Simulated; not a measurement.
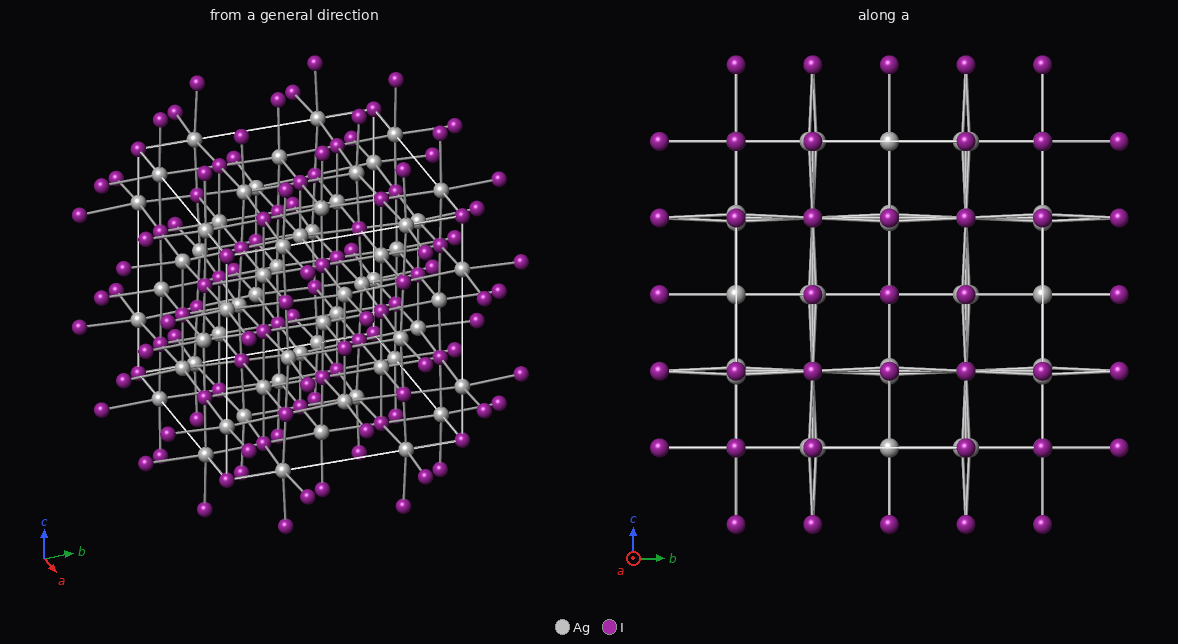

Structure drawing (ball-and-stick), viewed from a general direction and along the a axis. The conventional unit cell is drawn as a box. Some neighbours outside the box are added.

The lattice constants are a = 12.317 Å, b = 12.317 Å, c = 12.317 Å, α = 90.00°, β = 90.00°, γ = 90.00°.

The composition is Ag8I7.

### To which lattice type does it belong?

Face-centred cubic.

### How many neighbours does I have, and of what kind?

Six Ag in an octahedral arrangement at about 2.9 to 3.1 Å.

### How do the bonded atoms link up through the crystal?

The bonds build a three-dimensional framework.

Provenance: a structure listed in the Materials Project. Later steps of the study changed the cell or its atoms. The atoms were relaxed in a fixed cell with DFT PBE, scalar-relativistic, plane waves, PAW.

Timing: the PBE relaxation behind this (15 atoms in its input) took 42 s of wall time on 4 threads of Arm Neoverse V1, with a peak memory of 1.8 GiB. The host was shared, so the time is rough. The program was a development build.
